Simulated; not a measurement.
## Single-point calculation of Si₃₂CO (part 2 of 2)

Si₃₂CO (slab, 34 atoms in the cell); DFT PBE+D3(BJ), scalar-relativistic, plane waves, PAW, PAW set soft_1, no spin polarisation; cutoff 420 eV, 6×6×1 k-mesh, Gaussian smearing of 0.05 eV. The structure derives from a Materials Project entry.

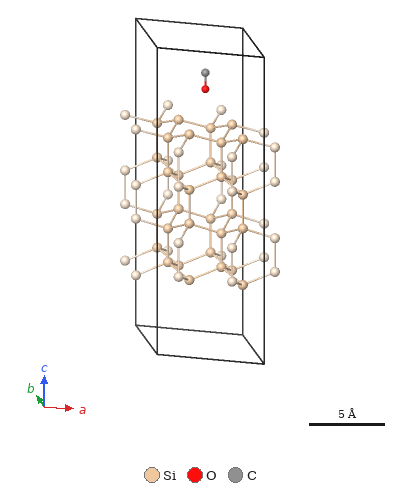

*The structure as given in the input (ball-and-stick view of the cell of the calculation, with the vacuum cut short, seen slightly off an axis; neighbours outside the cell are drawn fainter). An atom can appear more than once, as a periodic image.*

Output, continued:
```
SCF iter   1: F=—  HF=-21165.352904 eV  |F-HF|=—  |Δ(HF+E_count)|=         —  Δρ=3.33e-2  dr2=2.20e1  ethr=3.10e-3  p=-0.000 e·Å  D=-1.38e-8 V/Å  ΔV_dip=0.00 eV  dr2_dipole=2.36e0  V_vac-E_F(+/−)=6.34/6.34 eV  ⟨swp⟩=8.1  Hψ=7700  notcnv=0  defer=86
efield: sawtooth ramp at fractional position 0.8624 (placed from the atoms, in the widest stretch of the axis that holds none; the zero of the levels goes with the place), width 0.0400; the density the first Hamiltonian is built on has a dipole p = -0.000 e·Å; the dipole correction subtracts the counter field D = -1.38e-8 V/Å, which shifts the + side's vacuum level by +0.00 eV against the − side's; the planar-averaged density in the ramp window peaks in size at 2.1e-7 e/Å³
preconditioner: auto → LDOS  [metal: Δε(μ)=0.025 eV  Ē_g=7.810 eV  σ=0.050 eV  W_gap=0.27  n_scr=148 (ndim 8)  ℏωp=11.3 eV  f_vac=0.469  D(μ)=20.29/eV (n_scr^D=80)  β→1.0]
SCF iter   2: F=—  HF=-21162.775186 eV  |F-HF|=—  |Δ(HF+E_count)|=    2.58e0  Δρ=2.58e-2  dr2=1.21e1  ethr=3.10e-3  p=0.261 e·Å  D=3.19e-2 V/Å  ΔV_dip=-0.94 eV  dr2_dipole=1.04e0  V_vac-E_F(+/−)=4.58/5.51 eV  ⟨swp⟩=3.0  Hψ=3559  notcnv=0  defer=333
SCF iter   3: F=—  HF=-21163.676072 eV  |F-HF|=—  |Δ(HF+E_count)|=   9.01e-1  Δρ=2.75e-2  dr2=1.18e1  ethr=3.10e-3  p=-0.281 e·Å  D=-3.44e-2 V/Å  ΔV_dip=1.01 eV  dr2_dipole=1.15e-1  V_vac-E_F(+/−)=6.46/5.45 eV  ⟨swp⟩=3.7  Hψ=3454  notcnv=0  defer=329
SCF iter   4: F=—  HF=-21161.366032 eV  |F-HF|=—  |Δ(HF+E_count)|=    2.31e0  Δρ=1.07e-2  dr2=2.42e0  ethr=3.10e-3  p=-0.108 e·Å  D=-1.33e-2 V/Å  ΔV_dip=0.39 eV  dr2_dipole=2.19e-2  V_vac-E_F(+/−)=5.72/5.33 eV  ⟨swp⟩=2.0  Hψ=2133  notcnv=0  defer=329
SCF iter   5: F=—  HF=-21160.933838 eV  |F-HF|=—  |Δ(HF+E_count)|=   4.32e-1  Δρ=1.73e-3  dr2=2.62e-1  ethr=1.76e-3  p=0.049 e·Å  D=6.01e-3 V/Å  ΔV_dip=-0.18 eV  dr2_dipole=9.67e-3  V_vac-E_F(+/−)=4.88/5.06 eV  ⟨swp⟩=2.0  Hψ=1843  notcnv=0  defer=330
SCF iter   6: F=—  HF=-21160.914735 eV  |F-HF|=—  |Δ(HF+E_count)|=   1.91e-2  Δρ=7.51e-4  dr2=2.68e-2  ethr=1.90e-4  p=0.051 e·Å  D=6.20e-3 V/Å  ΔV_dip=-0.18 eV  dr2_dipole=3.33e-3  V_vac-E_F(+/−)=4.70/4.88 eV  ⟨swp⟩=2.5  Hψ=2349  notcnv=0  defer=345
SCF iter   7: F=—  HF=-21160.912087 eV  |F-HF|=—  |Δ(HF+E_count)|=   2.65e-3  Δρ=2.55e-4  dr2=4.84e-3  ethr=1.94e-5  p=0.025 e·Å  D=3.11e-3 V/Å  ΔV_dip=-0.09 eV  dr2_dipole=5.62e-4  V_vac-E_F(+/−)=4.75/4.84 eV  ⟨swp⟩=2.1  Hψ=1933  notcnv=0  defer=345
SCF iter   8: F=—  HF=-21160.911731 eV  |F-HF|=—  |Δ(HF+E_count)|=   3.56e-4  Δρ=1.17e-4  dr2=7.70e-4  ethr=3.51e-6  p=0.023 e·Å  D=2.82e-3 V/Å  ΔV_dip=-0.08 eV  dr2_dipole=9.12e-5  V_vac-E_F(+/−)=4.74/4.82 eV  ⟨swp⟩=2.0  Hψ=1793  notcnv=0  defer=345
SCF iter   9: F=—  HF=-21160.911714 eV  |F-HF|=—  |Δ(HF+E_count)|=   1.71e-5  Δρ=5.37e-5  dr2=1.10e-4  ethr=5.58e-7  p=0.023 e·Å  D=2.82e-3 V/Å  ΔV_dip=-0.08 eV  dr2_dipole=6.15e-6  V_vac-E_F(+/−)=4.73/4.81 eV  ⟨swp⟩=2.0  Hψ=1899  notcnv=0  defer=345
SCF iter  10: F=—  HF=-21160.911697 eV  |F-HF|=—  |Δ(HF+E_count)|=   1.68e-5  Δρ=1.56e-5  dr2=1.72e-5  ethr=7.96e-8  p=0.022 e·Å  D=2.68e-3 V/Å  ΔV_dip=-0.08 eV  dr2_dipole=1.49e-8  V_vac-E_F(+/−)=4.74/4.81 eV  ⟨swp⟩=2.0  Hψ=1810  notcnv=0  defer=345
SCF iter  11: F=—  HF=-21160.911228 eV  |F-HF|=—  |Δ(HF+E_count)|=   4.68e-4  Δρ=9.29e-6  dr2=3.86e-6  ethr=1.24e-8  p=0.021 e·Å  D=2.61e-3 V/Å  ΔV_dip=-0.08 eV  dr2_dipole=2.95e-7  V_vac-E_F(+/−)=4.74/4.81 eV  ⟨swp⟩=2.0  Hψ=1821  notcnv=0  defer=345
SCF iter  12: F=—  HF=-21160.911228 eV  |F-HF|=—  |Δ(HF+E_count)|=   1.73e-8  Δρ=3.58e-6  dr2=5.16e-7  ethr=2.80e-9  p=0.021 e·Å  D=2.59e-3 V/Å  ΔV_dip=-0.08 eV  dr2_dipole=1.47e-8  V_vac-E_F(+/−)=4.74/4.82 eV  ⟨swp⟩=2.0  Hψ=1794  notcnv=0  defer=345
SCF iter  13: F=-21160.911228 eV  HF=-21160.911228 eV  |F-HF|=1.04e-8  |Δ(HF+E_count)|=   4.32e-8  Δρ=1.26e-6  dr2=4.66e-8  ethr=7.25e-11  p=0.021 e·Å  D=2.60e-3 V/Å  ΔV_dip=-0.08 eV  dr2_dipole=7.46e-11  V_vac-E_F(+/−)=4.74/4.82 eV  ⟨swp⟩=28.4  Hψ=16421  notcnv=0
SCF 1 converged in 13 iterations: F = -21160.911228 eV  dr2 = 4.66e-8
  greatest PAW one-centre occupation: 0.892 electrons in one spin orbital (limit 2), on the O atom at site 32 (counted from 0), in its partial waves of l = 0
WARN: The output density's exchange-correlation potential varies sharply where the density is thin. Do not read a vacuum level from v_tot or v_xc, or from such a field of the output density. On a cell that repeats whose density bears no net charge and no dipole along the vacuum's axis use v_es (v_loc + v_h of the components); under efield.dipole_correction with no amplitude use v_es + v_field, which holds any external_charges[].barrier, or the levels of the report's work_function block, which leave it out; under a non-zero efield.amplitude the vacuum is tilted and has no level; on a cell that repeats and bears such a dipole with no correction it is tilted too, and efield.dipole_correction with no amplitude gives each side of its ramp a level where efield: is served; in a cell that repeats whose density bears a net charge (total_charge, or a fill off its count) it is curved and has none; of a slab under crystal.periodic whose density bears no net charge use v_es, which has a level on each side, short of where the two are joined; of another it falls or rises all the way out and has none; of a slab beside external_charges read slab_vacuum_level instead, which it has where they leave it neutral. The grid or the basis barely resolves most such structure, and the values can differ between equally converged runs; as a rule a tighter scf.convergence.dr2_threshold does not remove it. Where the density itself ripples (under the LDA too) a higher basis.ecutwfc lessens it. The files hold the spikes' plane waves up to the density's cutoff. Files: v_tot_of_output_density and the like, and their columns of v_z.tsv (output.write_potential); v_xc_of_output_density and the like, and their columns of v_comp_z.tsv (output.write_potential_components). Measured: with its Gaussian average of σ = 0.25 Å subtracted twice, the exchange-correlation potential is over 0.1 eV at 1289 of the grid points where the equally averaged density (valence and model cores) is under 1e-3 e/Å³, and 0.665 eV at the most among them, at an averaged density of 9.7e-4 e/Å³. The input density's (outcome.potential() and, of a run that writes arrays, v_tot and v_xc) is over 0.1 eV, so measured, at 1288 points of its own thin density, 0.665 eV at the most. See output.write_potential in the manual, Limitations
SCF converged after 13 iterations
Free energy (F): -21160.911228 eV
Harris-Foulkes:  -21160.911228 eV  (|F-HF|=1.04e-8)
Internal energy: -21160.878388 eV  (E = F + TS)
E sigma→0 (E₀):  -21160.894808 eV
Entropy (-TS):   -0.032840 eV (-0.966 meV/atom)
Fermi energy:    0.123998 eV
Dipole field:    D = 0.002601 V/Å  (p = 0.021264 e·Å, saw-weighted, corrected)
Work function:   Φ+ = 4.7396 eV   Φ− = 4.8159 eV
Levels:          The Fermi level and band energies are counted from a zero that moves with the ramp; work functions are not
--- Per-component energies (eV) ---
  E_band       = -712.470667
  E_kinetic    = 1532.411279
  E_local      = -47066.206645  (includes V_loc(G=0)·N_el)
  E_nonlocal   = 810.975394
  E_hartree    = 22883.101235
  E_xc         = -1911.851353
  E_vxc        = -1658.031048  (∫ρ·V_xc dr)
  E_paw        = -16629.398875  (= ΣΔE_a)
  E_vpaw       = -98.358700  (= ΣTr[D̂ρ^β])
  E_aug_tail   = 0.002023  (compensation charges beyond the density's cutoff)
  E_efield     = 0.000028  (sawtooth field / dipole correction)
  E_vefield    = 0.527342  (∫n·V_field dr)
  E_ewald      = 19229.291506
  E_disp       = -9.202979  (pairwise vdW)
  E_smearing   = -0.032840  (= −TS)
  E_closure    = -0.000000  (closes the sum)
  Σ components = -21160.911228   (vs F -21160.911228, Δ=0.00e0)
--- Forces (eV/Å), atoms counted from 1 ---
  atom   1  Si     0.00218535     0.00126171     0.50365571
  atom   2  Si     0.00070453     0.00040676     0.50571287
  atom   3  Si    -0.00183698     0.00259620     0.50399551
  atom   4  Si     0.00132989    -0.00288897     0.50399551
  atom   5  Si     0.00170391    -0.00220070    -0.67186966
  atom   6  Si    -0.00105390     0.00257598    -0.67186966
  atom   7  Si    -0.00342598    -0.00197799    -0.67432153
  atom   8  Si     0.00019165     0.00011065    -0.66531364
  atom   9  Si     0.00395958    -0.00157095     0.22872879
  atom  10  Si     0.00061930     0.00421457     0.22872879
  atom  11  Si    -0.00387283    -0.00223598     0.23179063
  atom  12  Si     0.00080092     0.00046241     0.22564094
  atom  13  Si     0.00191086     0.00110324    -0.05749876
  atom  14  Si    -0.00152176    -0.00087859    -0.05418738
  atom  15  Si    -0.00367174     0.00483710    -0.05425686
  atom  16  Si     0.00235318    -0.00559837    -0.05425686
  atom  17  Si    -0.00175628    -0.00101399     0.00534473
  atom  18  Si     0.00491218     0.00283605     0.01828155
  atom  19  Si     0.00076305    -0.00783695     0.02150672
  atom  20  Si    -0.00640547     0.00457929     0.02150672
  atom  21  Si     0.01967897    -0.00589022     0.02435153
  atom  22  Si     0.00473840     0.01998760     0.02435153
  atom  23  Si    -0.02399176    -0.01385165     0.04418178
  atom  24  Si     0.00056312     0.00032512     0.02940799
  atom  25  Si    -0.02607991     0.01314357    -0.01113582
  atom  26  Si    -0.00165729    -0.02915765    -0.01113582
  atom  27  Si     0.02289681     0.01321948    -0.00821226
  atom  28  Si     0.00167289     0.00096584    -0.02717778
  atom  29  Si    -0.02990561    -0.01726601    -0.19611854
  atom  30  Si     0.00387597     0.00223779    -0.00351749
  atom  31  Si    -0.00353552    -0.00218761    -0.00385633
  atom  32  Si    -0.00366228    -0.00196804    -0.00385633
  atom  33  O      0.05098643     0.02943703     1.54601666
  atom  34  C     -0.01336231    -0.00771473    -1.49858218
  max |Σ_I F_I| component: 1.07e-4 eV/Å
--- Band table (eV; the first three rows and the last of 13) ---
  k-point 0: bands = ["-24.3627", "-11.7588", "-11.2174", "-10.4895", "-9.8211", "-9.5719", "-9.5604", "-9.5595", "-9.5177", "-9.0609", "-9.0609", "-9.0564", "-8.4501", "-8.4500", "-8.4472", "-7.6750", "-7.6651", "-7.6647", "-7.5048", "-7.5046", "-7.5041", "-7.0801", "-7.0798", "-7.0761", "-6.9939", "-6.9926", "-6.4319", "-6.4317", "-6.4313", "-6.1660", "-5.8359", "-5.8359", "-5.8356", "-4.5476", "-4.3782", "-3.7568", "-3.7562", "-3.7524", "-2.6108", "-2.6106", "-2.6105", "-2.5501", "-2.4953", "-2.4943", "-2.4891", "-2.2007", "-2.1991", "-2.1972", "-2.1889", "-2.1884", "-2.1866", "-1.6610", "-1.6603", "-1.6585", "-1.2122", "-1.2121", "-1.2119", "-1.0730", "-1.0730", "-0.6785", "-0.6784", "-0.1815", "-0.1814", "-0.1411", "-0.1307", "-0.1307", "-0.1199", "-0.1147", "-0.1141", "-0.1069", "0.2520", "0.2521", "0.8611", "0.9155", "0.9159", "0.9162", "1.3820", "1.3821", "1.3845", "1.6039", "1.9038", "1.9087", "1.9115", "2.1414", "2.3523", "2.3578", "2.3660", "2.4800", "2.4828", "2.6176", "2.6179", "2.6616", "2.6691", "2.6826", "3.0949", "3.1286", "3.1344", "3.1420", "3.2205", "3.2208", "3.5623", "3.8706", "3.8709"]
  k-point 1: bands = ["-24.3627", "-11.6771", "-11.1359", "-10.4079", "-9.9152", "-9.7397", "-9.6095", "-9.6058", "-9.5305", "-9.3857", "-9.1016", "-9.0989", "-8.6838", "-8.4577", "-8.4558", "-7.9187", "-7.6439", "-7.6384", "-7.4907", "-7.4901", "-7.2961", "-7.0025", "-6.9968", "-6.9541", "-6.9496", "-6.6451", "-6.2865", "-6.2860", "-6.1234", "-5.9297", "-5.6807", "-5.6805", "-5.3045", "-4.5194", "-4.3758", "-3.9391", "-3.8181", "-3.8164", "-2.9440", "-2.9439", "-2.7852", "-2.7840", "-2.6547", "-2.5581", "-2.5411", "-2.2907", "-2.2885", "-2.1840", "-2.1822", "-2.1192", "-1.9846", "-1.9832", "-1.9809", "-1.7469", "-1.5940", "-1.5939", "-1.5918", "-1.3299", "-1.2420", "-1.1445", "-0.8420", "-0.7835", "-0.4502", "-0.3391", "-0.2145", "-0.0648", "-0.0591", "-0.0443", "-0.0428", "0.0434", "0.0599", "0.0964", "0.8519", "1.0193", "1.4575", "1.5066", "1.5071", "1.9355", "1.9372", "1.9406", "2.0126", "2.2876", "2.3017", "2.4286", "2.4691", "2.4968", "2.5264", "2.7287", "2.7625", "2.7678", "2.8900", "2.9152", "2.9178", "2.9310", "3.0570", "3.2381", "3.3231", "3.3240", "3.3544", "3.3564", "3.3813", "3.5161", "3.8467"]
  k-point 2: bands = ["-24.3627", "-11.4343", "-10.8937", "-10.5093", "-10.1656", "-9.9756", "-9.6887", "-9.6865", "-9.5517", "-9.4678", "-9.2354", "-9.1741", "-9.1705", "-8.5340", "-8.4915", "-8.4891", "-7.6911", "-7.6884", "-7.3117", "-7.3094", "-6.9980", "-6.9957", "-6.6788", "-6.6784", "-6.5567", "-6.0309", "-5.9722", "-5.9715", "-5.7333", "-5.3449", "-5.3447", "-4.9256", "-4.4984", "-4.3786", "-4.2587", "-4.1437", "-4.0005", "-3.9995", "-3.4410", "-3.4404", "-3.3632", "-3.3622", "-2.9652", "-2.9548", "-2.7793", "-2.7750", "-2.7716", "-2.3832", "-2.3372", "-2.3173", "-2.3148", "-2.2597", "-2.2595", "-1.9438", "-1.9425", "-1.9174", "-1.7528", "-1.7117", "-1.6180", "-1.5158", "-1.3927", "-1.2090", "-0.9469", "-0.6964", "-0.2569", "-0.2157", "0.0159", "0.0229", "0.1024", "0.1042", "0.1899", "0.3003", "0.5917", "1.2832", "1.5962", "1.8969", "2.1451", "2.2670", "2.4172", "2.4338", "2.4605", "2.4878", "2.7638", "2.8144", "2.8222", "2.8666", "2.8691", "2.9753", "3.0307", "3.0361", "3.0378", "3.4344", "3.4356", "3.5075", "3.5859", "3.6798", "3.7861", "3.8656", "3.9526", "3.9543", "4.0992", "4.1017", "4.1424"]
  k-point 12: bands = ["-24.3627", "-11.0387", "-11.0377", "-10.5019", "-10.4963", "-9.7839", "-9.7644", "-9.7231", "-9.7229", "-9.5231", "-9.2068", "-9.2009", "-9.0801", "-9.0754", "-8.5122", "-8.5094", "-7.7236", "-7.7234", "-7.1875", "-7.1852", "-6.9993", "-6.9947", "-6.5194", "-6.5187", "-6.0630", "-6.0618", "-5.7919", "-5.7914", "-5.1499", "-5.1496", "-4.8409", "-4.8374", "-4.3951", "-4.1536", "-4.1528", "-3.9074", "-3.9047", "-3.7466", "-3.7440", "-3.6801", "-3.6795", "-3.5670", "-3.5631", "-3.0841", "-3.0836", "-3.0469", "-3.0441", "-2.9896", "-2.9858", "-2.5821", "-2.5820", "-2.3450", "-2.3388", "-2.0166", "-2.0147", "-1.8784", "-1.8754", "-1.7138", "-1.7052", "-1.6033", "-1.5969", "-1.0832", "-1.0770", "-0.6372", "-0.6364", "0.0571", "0.0609", "0.1269", "0.1336", "0.1806", "0.1809", "0.3317", "0.3560", "1.6000", "1.6051", "1.8393", "1.8441", "2.2695", "2.2732", "2.4448", "2.4739", "2.5427", "2.5480", "3.0120", "3.0245", "3.1048", "3.1135", "3.1912", "3.1927", "3.4509", "3.4524", "3.7024", "3.7058", "4.0185", "4.0198", "4.0704", "4.1064", "4.3495", "4.3509", "4.7011", "4.7021", "4.8103", "4.8107"]
```

Summary:

| quantity | value |
| --- | --- |
| outcome | converged |
| electrons treated | 138 |
| free energy | −21160.9112 eV |
| work function, top face | 4.74 eV |
| work function, bottom face | 4.82 eV |
| Fermi energy | 0.124 eV |
| gap on the k-point mesh | none (metallic) |
| work function (upper face) | 4.74 eV |
| largest force (length of the vector) | 1.547 eV/Å |
| hardware | 2 threads of Arm Neoverse V2, 24 GiB of memory available, shared host |
| wall time | 3.4 min (CPU time 6.9 min) |
| peak memory | 2.8 GiB |

Notes:

Warnings of the run: the exchange-correlation potential is rough where the density is thin.
